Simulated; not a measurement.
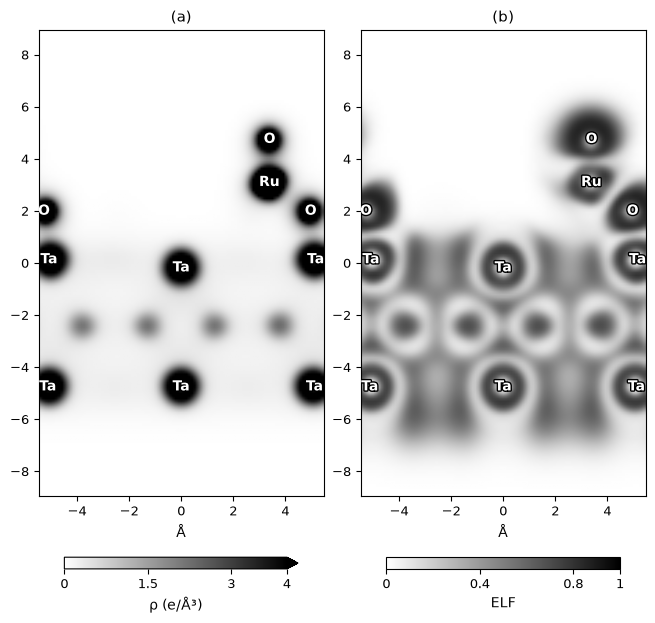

Figure 1: Ta12RuO4 (slab). (a) valence charge density (pseudo); (b) ELF on the (110) plane of the calculation cell, a cut from vacuum to vacuum.

Computed without spin polarisation.

These are results of an electronic-structure code, DFT PBE+D3(BJ), scalar-relativistic, plane waves, PAW, not measurements.

Core electrons are frozen (PAW), and the valence fields are smoothed inside the atomic spheres.

```xyz
17
Lattice="5.9137 0.0000 0.0000 -2.9568 5.1214 0.0000 0.0000 0.0000 24.8030" Properties=species:S:1:pos:R:3 pbc="T T T"
Ta    1.4784    0.8536    8.0000
Ta    0.0000    3.4143    8.0000
Ta    4.4352    0.8536    8.0000
Ta    2.9568    3.4143    8.0000
Ta    2.9570    0.8652   10.3508
Ta    1.4879    3.4161   10.3292
Ta    0.0002    0.8623   10.3265
Ta   -1.4877    3.4153   10.3282
Ta    4.4737    0.8301   12.8849
Ta    2.9606    3.4310   12.8628
Ta    1.4401    0.8357   12.8857
Ta    0.0001    3.4100   12.5702
Ru    2.9588    1.7510   15.8516
O     4.2995    0.9057   14.7486
O     2.9683    3.3112   14.7434
O     2.9590    1.7429   17.5062
O     1.6046    0.9259   14.7489
```

**What does the map show?**

The section cuts through Ta, Ru and O sites.
Atoms just off the plane (Ta, 0.7 Å away) can leave unmarked features too.
Ru–O (1.65 Å): the density is about 2.2 e/Å³ at the midpoint; the ELF peaks at about 0.70 in the valence shell of O, 0.5 Å from its nucleus, and is about 0.40 at the midpoint.
Ta–O (1.87 Å): ρ at the midpoint is about 1.2 e/Å³; the ELF peaks at about 0.80 in the valence shell of O, 0.5 Å from its nucleus, and drops to about 0.25 between the two atoms: no localised pair shows between them.
Ru–O (1.93 Å): the density is about 0.97 e/Å³ at the midpoint; the ELF peaks at about 0.80 in the valence shell of O, 0.6 Å from its nucleus, and is about 0.20 at the midpoint (no shared electron pair shows on this line).
The density dies away to nearly zero in the vacuum.
The features right at Ta and Ru lie inside the PAW spheres, where the map follows smoothed inner orbitals and isn't to be read closely.

**Does the calculation give a band gap?**

It has no gap at the Fermi level at this level of theory.

Time and hardware: the PBE+D3(BJ) relaxation behind this (17 atoms in its input) took 15 min of wall time on 4 threads of Arm Neoverse V2, with a peak memory of 2.4 GiB. Launch command: `dft run input.yaml --threads 4 --pin off --max-ram 10240MiB --backend cpu --events-out ev --progress --plain --runs-dir out`. The host was shared, and the program was a development build.
